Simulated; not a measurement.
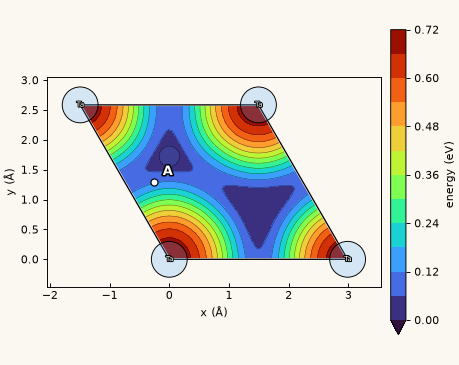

Si on a Ta(111) slab cut from the Fm-3m phase, its upper half relaxed before the scan (3 atoms of substrate and one adsorbate in a 1 × 1 cell). Si is moved over the surface cell; relaxed at each place: the height of the adsorbate's atoms; substrate rigid; the origin of the map has the adsorbate above Ta3. Places are given modulo a cell vector. The map is drawn in real space over the plane of the surface. Grid: 6 × 6 points; 10 points were computed and 26 follow by symmetry. Energies: eV, counted from the lowest grid point. With one adsorbate in each 1 × 1 cell, its nearest image is 3.0 Å away, so neighbouring adsorbates interact. Theory: DFT PBE, scalar-relativistic, plane waves, PAW. Settings: cutoff 420 eV, k-mesh 9×9×1, gaussian smearing 0.1 eV, no spin polarisation.

Drawn: filled contours, labelled circles for the atoms of the top layer and small ones for the second layer, the outline of one cell of the plane, the point A. Between grid points the surface is interpolated.

> Is A at rest? If not, where is it pushed?

A, at (1/6, 3/6) of the cell vectors, is not a stationary point. The computed force is 0.42 eV/Å in the plane, pointing up in the picture (components −0.09 and 0.41 eV/Å).

PAW datasets: the set soft_1.

Run time: the run behind this (4 atoms in its input) took 4.8 min (wall time) on one thread of Intel Xeon Platinum 8259CL (Skylake/Cascade Lake). The command was `dft run input.yaml --threads 1 --pin off --max-ram 3072MiB --backend cpu --events-out ev --progress --plain --runs-dir out`. The host was shared with other jobs. The program was a development build.
